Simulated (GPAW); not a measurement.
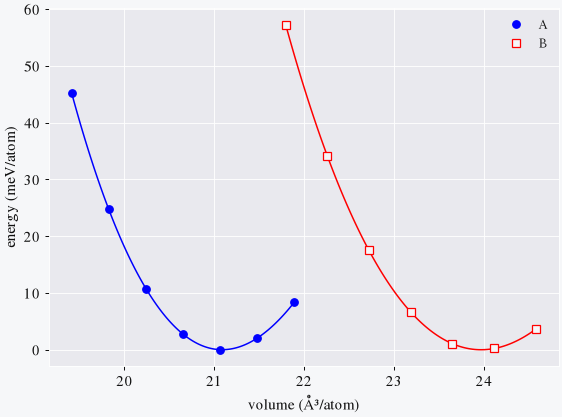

The figure compares two calculations of the energy against volume, each curve from its own zero. The first is for YSe, space group Fm-3m (No. 225).

The cell holds 2 atoms.

How it was computed, with GPAW 26.7.0: PAW DFT in plane waves, on a grid or in atomic orbitals, no spin polarisation; energies at scaled volumes of the given cell, shape and fractions fixed, counted from the fit's minimum, third-order Birch-Murnaghan fit. Level: PBE.

- k mesh: 8×8×8
- occupations: Fermi–Dirac
- smearing width: 0.05 eV
- potentials: GPAW PAW data sets (gpaw data 1.2.1)
- wave cutoff: 600 eV
- program settings: basis pw

In the second, Se is replaced by S on all its sites, which gives YS in the same structure.

**Which of A and B is the second calculation, and what did the change do?**

A. The equilibrium volume falls from 23.97 to 21.09 Å³/atom (−12 %) and the bulk modulus rises from 78.5 to 93.9 GPa (+20 %).

V0 and the bulk modulus come from third-order Birch–Murnaghan fits.

Two timed runs behind this (PBE equation of state; inputs of 2 atoms) needed 2 min of wall time each, on one thread of Arm Neoverse V1. The hosts were shared with other jobs, which can slow a run.
